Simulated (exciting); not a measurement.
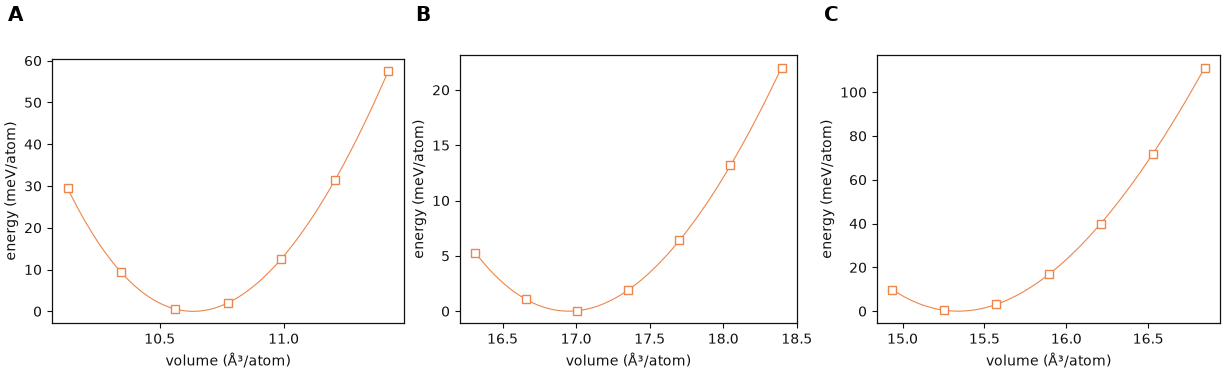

Each panel shows the energy against volume for one of these solids: MgSi, P4/mmm (No. 123); Mo, Im-3m (No. 229); TaN, P-6m2 (No. 187).

Calculation (exciting sodium): all-electron LAPW DFT, no spin polarisation; energies at scaled volumes of the given cell, shape and fractions fixed, counted from the fit's minimum, third-order Birch-Murnaghan fit. Level: PBEsol.

> Match the panels to the solids.

A is TaN (energy from 0.57 meV/atom to 57.45 meV/atom, V0 10.63 Å³/atom, B0 359 GPa); B is MgSi (energy from 0.04 meV/atom to 22.02 meV/atom, V0 16.95 Å³/atom, B0 66.4 GPa); C is Mo (energy from 0 meV/atom to 111 meV/atom, V0 15.34 Å³/atom, B0 287 GPa).

For MgSi, limits of the calculation: the atomic fractions, and in a volume scan the shape, are frozen while scaling, which makes layered, chain and framework solids too stiff.

For TaN, limits of the calculation: the atomic fractions, and in a volume scan the shape, are frozen while scaling, which makes layered, chain and framework solids too stiff.

Run times: 21 of the runs behind this (PBEsol equation of state) needed 17 s to 6.9 min of wall time each (median 72 s), on one thread of various Arm Neoverse and Intel Xeon processors. Launch command: `OMP_NUM_THREADS=1 exciting_smp`. The hosts were shared, so the times are rough.
